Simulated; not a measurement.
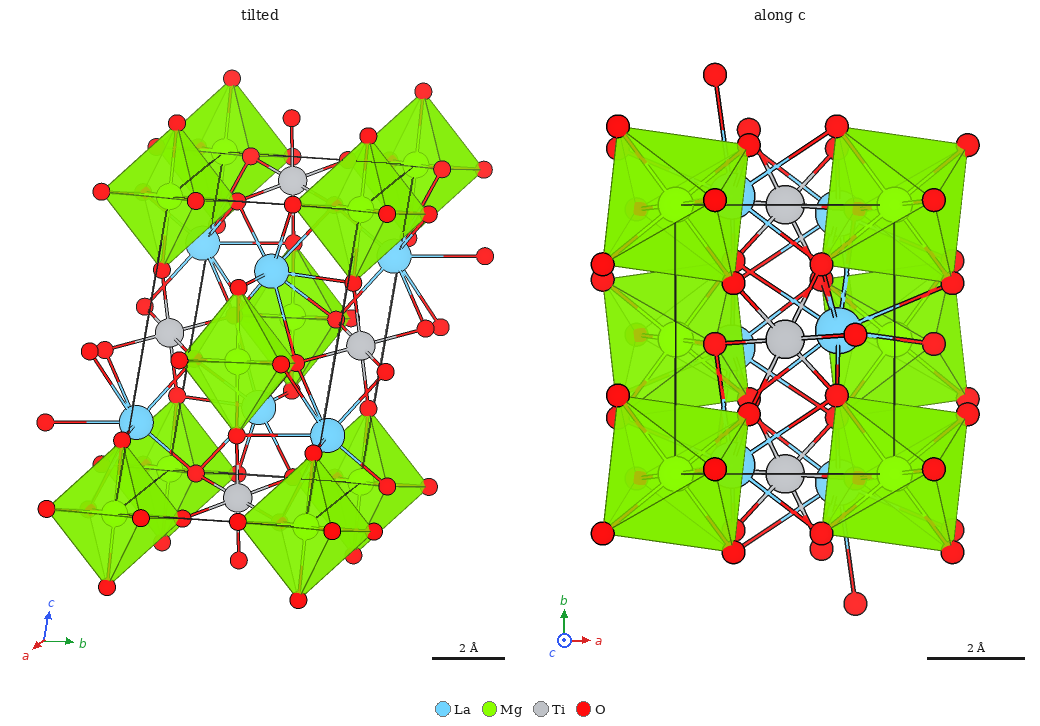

A polyhedral picture of a crystal structure, seen slightly off an axis and along the c axis. The edges of the conventional unit cell are marked. Some neighbours outside the box are added.

La₂MgTiO₆, space group P2_1/c (No. 14), a = 5.558 Å, b = 5.587 Å, c = 9.624 Å, α = 90.00°, β = 125.18°, γ = 90.00°. Its origin is a structure listed in the Materials Project. Earlier steps of the study may have refined or changed the cell and positions. It was the input of a calculation with the program.

This one geometry was computed with an electronic-structure code (DFT, plane waves, PAW) at five levels of theory: PBE, PBE with spin-orbit coupling, PBE0, r2SCAN and HSE06. It was relaxed beforehand with r2SCAN.

### Which level gives the highest pressure at this volume, and what does that say about its equilibrium volume?

Highest: PBE (3.1 GPa) and PBE with spin-orbit coupling (3.1 GPa), which points to the largest equilibrium volume. Lowest, with the smallest volume: PBE0 (-1.6 GPa) and HSE06 (-1.7 GPa). Levels within 0.5 GPa of each other can't be told apart.

### How does the band gap change with the level of theory?

PBE with spin-orbit coupling: a gap of 3.25 eV, direct; PBE: a gap of 3.26 eV, direct; r2SCAN: a gap of 3.68 eV, direct; HSE06: a gap of 4.94 eV, direct; PBE0: a gap of 5.70 eV, direct.

### Collect the results in a table.

| level | cutoff (eV) | k-mesh of the run's cell | gap (eV) | pressure (GPa) |
| --- | --- | --- | --- | --- |
| PBE | 420 | 6×6×4 | 3.26 | 3.1 |
| PBE with spin-orbit coupling | 420 | 6×6×4 | 3.25 | 3.1 |
| PBE0 | 420 | 4×4×2 | 5.70 | -1.6 |
| r2SCAN | 500 | 6×6×4 | 3.68 | 0.0 |
| HSE06 | 420 | 4×4×2 | 4.94 | -1.7 |

Gaps are taken on the k-mesh, the band path or extra points of each run.

Timing: 5 timed runs behind this (inputs of 20 atoms) took 48 s to 3 min of wall time each (median 55 s), on one NVIDIA H100 GPU, with 2 threads of AMD EPYC 7R13 (Zen 3). Of these: r2SCAN single point, 48 s; PBE band structure, 54 s; PBE0 single point, 2.6 min; HSE06 single point, 3 min. Each time covers all that its run computed. The hosts were shared, and the program was a development build.
